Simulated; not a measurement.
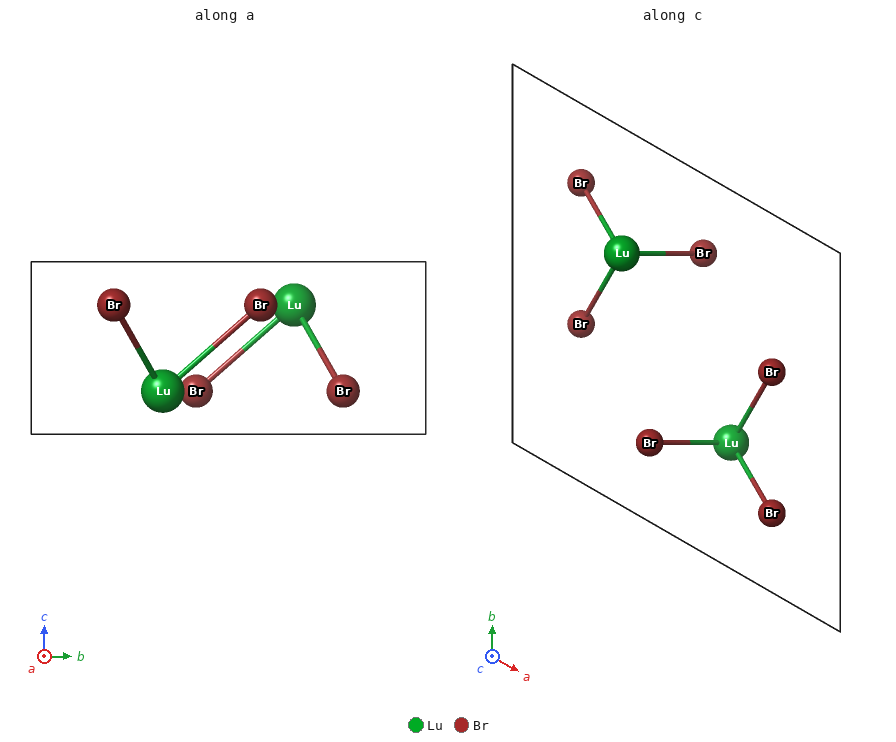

Figure: ball-and-stick view along the a axis and along the c axis. The wireframe shows the conventional unit cell.

LuBr3, space group P6_3/mmc (No. 194), a = 9.63 Å, b = 9.63 Å, c = 3.64 Å, α = 90.00°, β = 90.00°, γ = 120.00°.

Setup: DFT, r2SCAN+rVV10, plane waves, PAW; wavefunction cutoff 500 eV, a 6×6×8 mesh of k-points, Fermi-Dirac smearing of 0.03 eV, no spin polarisation.

What does the calculation say: metal or gapped?

An insulator at this level, with a gap of 3.09 eV, direct.

Under what pressure is the structure?

The computed pressure is 0.0 GPa, close to zero.

It derives from a structure listed in the Materials Project. Earlier steps of the study may have refined or changed the cell and positions. It went into a calculation with the program.

Cost: the r2SCAN+rVV10 single point behind this (8 atoms in its input) took 12 s (wall time) on 4 threads of AMD EPYC 9R45 (Zen 5), with a peak memory of 1.9 GiB. The host was shared, and the program was a development build.
